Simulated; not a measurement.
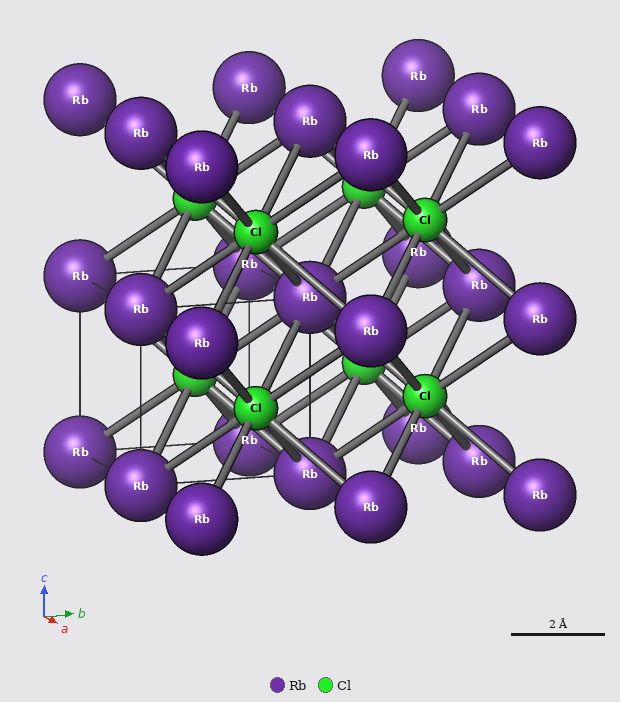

Figure 1. The structure as given in the input (ball-and-stick view of the cell of the calculation, repeated 2 × 2 × 2, seen slightly off an axis). Near neighbours in the crystal (not all of them lie inside the picture): Rb has 8 Cl at 3.37 Å; Cl has 8 Rb at 3.37 Å.

**Run report: RbCl, single-point calculation**

RbCl (Pm-3m, 2 atoms in the cell), set up with DFT, PBEsol, all-electron LAPW.

The structure derives from an entry of the Crystallography Open Database.

### Input file
```yaml
crystal:
  lattice:
    - [3.88638834955, 0.0, 0.0]
    - [0.0, 3.88638834955, 0.0]
    - [0.0, 0.0, 3.88638834955]
  atoms:
    - { symbol: Rb, position: [0.0, 0.0, 0.0] }
    - { symbol: Cl, position: [0.5, 0.5, 0.5] }
kpoints:
  mp_grid: { grid: [6, 6, 6] }
scf:
  occupations: { method: fermi_dirac, width: 0.3 }
  n_extra_bands: 0
  max_iter: 50
hamiltonian:
  xc: pbesol
  pseudopotentials: { kind: all_electron, lapw: { basis_error: 0.001 } }
output:
  forces: true
  stress: true
  eigenvalues: true
  eigenstates:
    nscf_kmesh: { grid: [10, 10, 10] }
    de_dk: true
    e_range: [-9, 14.94170888041]
  optics:
    e_range: [0, 20]
    de: 0.2
    sigma: 0.2
    bands: { spectra_wanted_up_to: 20 }
    nscf_kmesh: { grid: [10, 10, 10] }
checkpoint:
  write: ck
  write_wavefunctions: false
```

Hardware: 1 thread of Intel Xeon (Granite Rapids), 64 GiB of memory available, shared host.

Launched with:
```bash
dft run input.yaml --threads 1 --pin off --max-ram 3072MiB --backend cpu --events-out ev --progress --plain --runs-dir out
```

### What the program printed
```
Error: inconsistent input (scf.n_extra_bands, scf.occupations.method): n_bands = 19 leaves no empty band above the 19 bands per channel that the deck's 38 electrons occupy, and the occupations search for the Fermi level (a smearing at a finite width, or tetrahedra): a level found among occupied bands alone can fill a metal as an insulator; raise scf.n_extra_bands until at least 20 bands are solved (omitted, it auto-derives to 25) (see scf.n_extra_bands in the input reference)
```

### What the run reported

```json
{"quantity": "outcome", "value": "refused by the program"}
{"quantity": "space group (tolerance 0.01 Å)", "value": "Pm-3m (221)"}
```

### What went wrong

A setting was made wrong on purpose: too few bands (`scf.n_extra_bands` and `scf.occupations`). Smearing needs empty bands above the Fermi level. The program refused the input: “inconsistent input (scf.n_extra_bands, scf.occupations.method): n_bands = 19 leaves no empty band above the 19 bands per channel that the deck's 38 electrons occupy, and the occupations search for the Fermi level (a smearing at a finite width, or tetrahedra): a level found among occupied bands alone can fill a metal as an insulator …”

Time and hardware: the run behind this (2 atoms in its input) lasted 0.12 s of wall time on one thread of Intel Xeon 6975P-C (Granite Rapids). The machine was shared, so the time is rough. The program was a development build.
